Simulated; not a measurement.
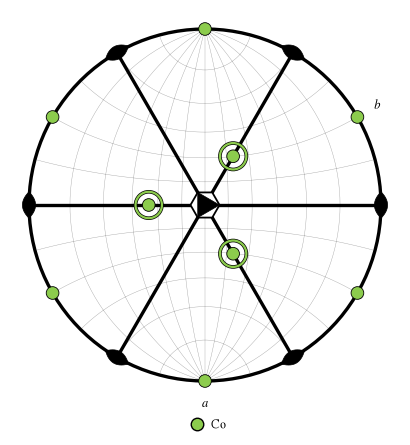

Directions from one cobalt atom at (1/3, 2/3, 1/4) to its bonded neighbours, in stereographic projection down c (filled: above the plane of the page or in it, open: below). Crystal: Co, the geometry relaxed with DFT PBE, scalar-relativistic, plane waves, PAW. Geometry calculated from the standardised cell; symmetry tolerance 0.002 Å.

Neighbours are counted up to 2.78 Å for Co. The symmetry elements of the site are drawn in: heavy lines are mirror planes (a heavy rim: a mirror in the plane of the page); lens, triangle, square and hexagon are 2-, 3-, 4- and 6-fold axes, a lens in an open square is −4, a triangle in an open hexagon −6; thin dashed diameters join the ends of axes that lie in the page; a small open circle marks inversion.

```cif
data_structure
_symmetry_space_group_name_H-M 'P 1'
_symmetry_Int_Tables_number 1
_cell_length_a 2.4941
_cell_length_b 2.4941
_cell_length_c 8.0880
_cell_angle_alpha 90.000
_cell_angle_beta 90.000
_cell_angle_gamma 120.000
_cell_volume 43.57
loop_
_atom_site_label
_atom_site_type_symbol
_atom_site_fract_x
_atom_site_fract_y
_atom_site_fract_z
_atom_site_occupancy
Co1 Co 0.00000 0.00000 0.00000 1
Co2 Co 0.33333 0.66667 0.25000 1
Co3 Co 0.00000 0.00000 0.50000 1
Co4 Co 0.66667 0.33333 0.75000 1
```

Q: How many neighbours are there, and at what angles?

A: 12: 6 Co at 2.48 Å, 6 Co at 2.49 Å. Angles between bonds: 60° (24×), 90° (12×), 109° (3×), 120° (18×), 146° (6×), 180° (3×).

Q: What is the site's symmetry in the crystal?

A: Point group -6m2 (D3h), order 12: one −6 axis, three twofold axes, four mirror planes. In P6₃/mmc, No. 194 this is Wyckoff position 2c.

Cost: a run of the PBE cell relaxation behind this (4 atoms in its input) took 5.8 min of wall time on one thread of Arm Neoverse V2. Command: `dft run input.yaml --threads 1 --pin off --max-ram 2560MiB --backend cpu --events-out ev --progress --plain --runs-dir out`. The host was shared with other jobs. The program was a development build.
